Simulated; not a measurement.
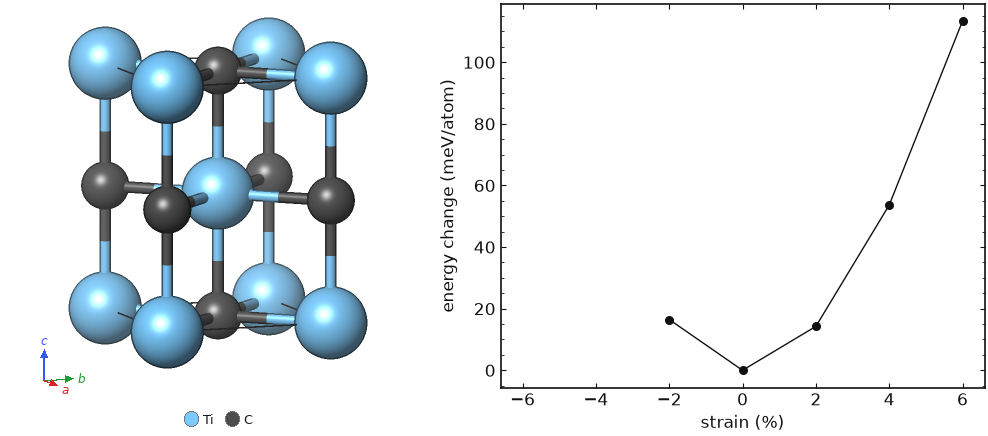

The figure shows the energy change against strain for TiC, space group Fm-3m (No. 225). The cell is drawn beside the plot.

Cell as given: a = 3.036 Å, b = 3.036 Å, c = 4.293 Å, α = 90.00°, β = 90.00°, γ = 90.00°; 4 atoms.

Computed with an electronic-structure code: energy, stress and cell of a relaxed crystal along a series of strains, atoms and what the cell freedom names relaxed within the symmetry; plane waves with PAW datasets, Γ-centred k mesh; energies extrapolated to zero smearing. Level: PBEsol, no spin polarisation.

- wave cutoff: 420 eV
- k mesh: 18×18×12
- occupations: Gaussian
- smearing width: 0.1 eV
- strain kind: biaxial in the ab plane
- cell freedom: length and tilt of c free

The points at strain −6 % and −4 % are left out of the plot. What values does the calculation give there?

| strain (%) | energy change (meV/atom) |
| --- | --- |
| −6 | 172 |
| −4 | 71 |

Wall time of the runs with 4 atoms in the input: PBEsol single point, 16 s; PBEsol cell relaxation (6 runs), 51 to 97 s each. They ran on one thread of AMD EPYC 7R43 (Zen 3). The times give a sense of scale, and aren't a controlled comparison. The hosts were shared with other jobs. The program was a development build.
